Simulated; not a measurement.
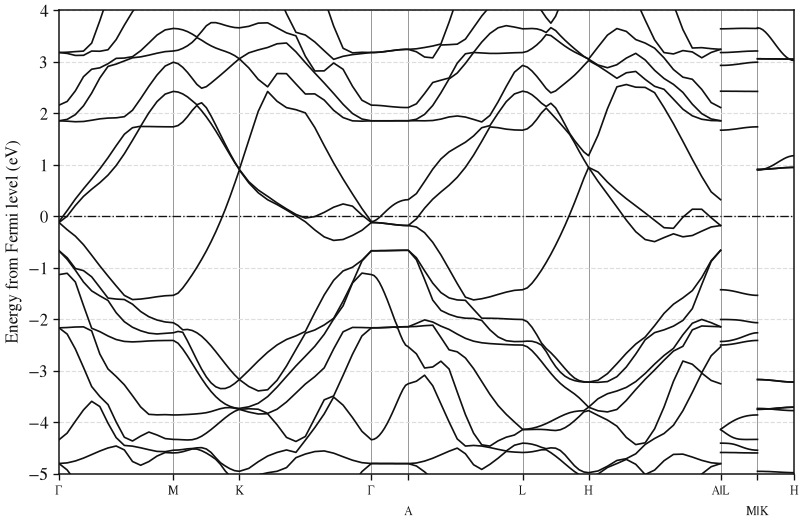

Band structure. Energies are counted from the Fermi level.

> Which of these calculations gave it?
A. fluorite-type IrSn$_{2}$, space group Fm-3m (No. 225), 3 atoms in the primitive cell (cubic a = 6.338 Å); LDA
B. antifluorite-type Li$_{2}$S, space group Fm-3m (No. 225), 3 atoms in the primitive cell (cubic a = 5.689 Å); B3LYP
C. Ta$_{2}$CS$_{2}$, space group P-3m1 (No. 164), 5 atoms in the cell (a = 3.287 Å, c = 8.824 Å (hexagonal axes)); LDA

C. A metal: bands cross the Fermi level along this path. At H the nearest levels lie 3.22 eV below and 0.95 eV above the Fermi level. A hexagonal (primitive) lattice: the path Γ–M–K–Γ–A–L–H–A|L–M|K–H runs through the special points of its Brillouin zone.

Method: LDA, built-in PAW, no spin polarisation, no spin-orbit coupling, 9×9×3 k mesh, 420 eV cutoff, Gaussian smearing of 0.1 eV.

Spin-orbit coupling is left out, which matters for Ta. The PAW data sets were made with another functional. The cell is at −7 GPa in this functional. The cell comes from a database of computed structures, and whether it is the stable form of this composition wasn't checked. Bands are joined in order of energy, so crossings between the computed points show as kinks or gaps.

Wall times: LDA band structure (2 runs, 3 to 5 atoms), 5.9 to 6.4 s each on 2 threads of Arm Neoverse V1; B3LYP band structure (3 atoms), 29 s on 2 threads of Intel Xeon 6975P-C (Granite Rapids). The times give a sense of scale, and aren't a controlled comparison. The hosts were shared with other jobs. The program was a development build.
